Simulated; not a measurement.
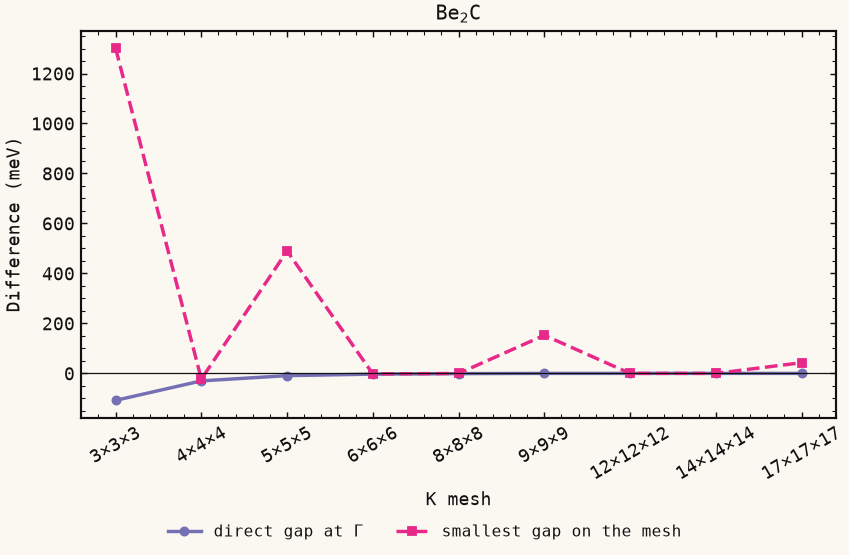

Gaps of antifluorite-type Be$_{2}$C, space group Fm-3m (No. 225), 3 atoms in the primitive cell (cubic a = 4.330 Å) as the k mesh is raised, all else fixed. The plot shows differences from the last run, and for the smallest gap from the finest mesh that holds both band edges. Method: r2SCAN, SPMS NC, no spin polarisation, no spin-orbit coupling, 1034 eV cutoff, Gaussian smearing of 0.1 eV.

How well are these gaps converged with the k mesh?

Answer. The direct gap at Γ starts −108 meV from the last run and stays within 10 meV of it from 5×5×5 on. The smallest gap needs the band edges (Γ and X) on the mesh. The meshes that have them give 1.352 eV (4×4×4), 1.373 eV (6×6×6), 1.375 eV (8×8×8), 1.375 eV (12×12×12) and 1.375 eV (14×14×14), the last being the best value; the others give 2.676 eV (3×3×3), 1.865 eV (5×5×5), 1.528 eV (9×9×9) and 1.418 eV (17×17×17).

| k mesh | direct gap at Γ (eV) | smallest gap on the mesh (eV) |
| --- | --- | --- |
| 3×3×3 | 4.402 | 2.676 |
| 4×4×4 | 4.480 | 1.352 |
| 5×5×5 | 4.501 | 1.865 |
| 6×6×6 | 4.507 | 1.373 |
| 8×8×8 | 4.509 | 1.375 |
| 9×9×9 | 4.510 | 1.528 |
| 12×12×12 | 4.510 | 1.375 |
| 14×14×14 | 4.510 | 1.375 |
| 17×17×17 | 4.510 | 1.418 |

The meta-GGA runs on potentials made for a GGA. The potentials were made for another functional. LDA, GGA and most meta-GGA functionals understate gaps.

Time and hardware: 9 timed runs behind this took 0.86 to 8 s of wall time each (median 1.9 s), on 2 threads of Arm Neoverse V1. Launch command: `dft run input.yaml --threads 2 --pin off --max-ram 5632MiB --backend cpu --events-out ev --progress --plain --runs-dir out`. The hosts were shared with other jobs. The program was a development build.
